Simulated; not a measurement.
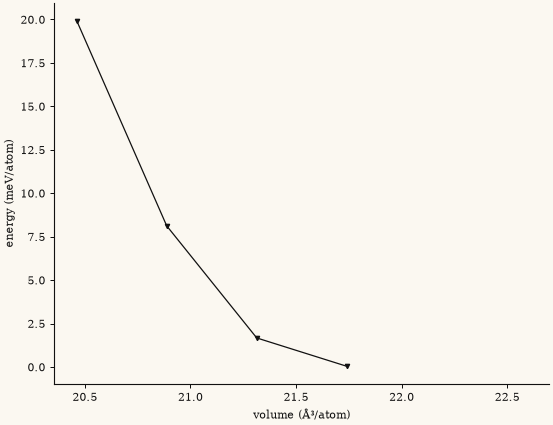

The plot gives the computed energy against volume for AcClO, space group P4/nmm (No. 129).

Cell as given: a = 4.250 Å, b = 4.250 Å, c = 7.080 Å, α = 90.00°, β = 90.00°, γ = 90.00°; 6 atoms.

Computed with an electronic-structure code: plane-wave DFT, no spin polarisation; energies at scaled volumes of the given cell, shape and fractions fixed, counted from the fit's minimum, third-order Birch-Murnaghan fit. Level: PBE.

| setting | value |
| --- | --- |
| k mesh | 6×6×4 |
| occupations | Fermi–Dirac |
| smearing width | 0.05 eV |
| potentials | built-in PAW |
| wave cutoff | 590 eV |
| density cutoff | 2950 eV |

The points at volume 22.17 Å³/atom and 22.59 Å³/atom are left out of the plot. What values does the calculation give there?

```json
{"volume (Å³/atom)": "22.17", "energy (meV/atom)": "2.75"}
{"volume (Å³/atom)": "22.59", "energy (meV/atom)": "9.35"}
```

Keep in mind: spin-orbit coupling left out, heavy elements; the atomic fractions, and in a volume scan the shape, are frozen while scaling, which makes layered, chain and framework solids too stiff.

The PBE equation of state behind this (6 atoms in its input) took 80 s (wall time) on 2 threads of Arm Neoverse V1. The host was shared, so the time is rough. The program was a development build.
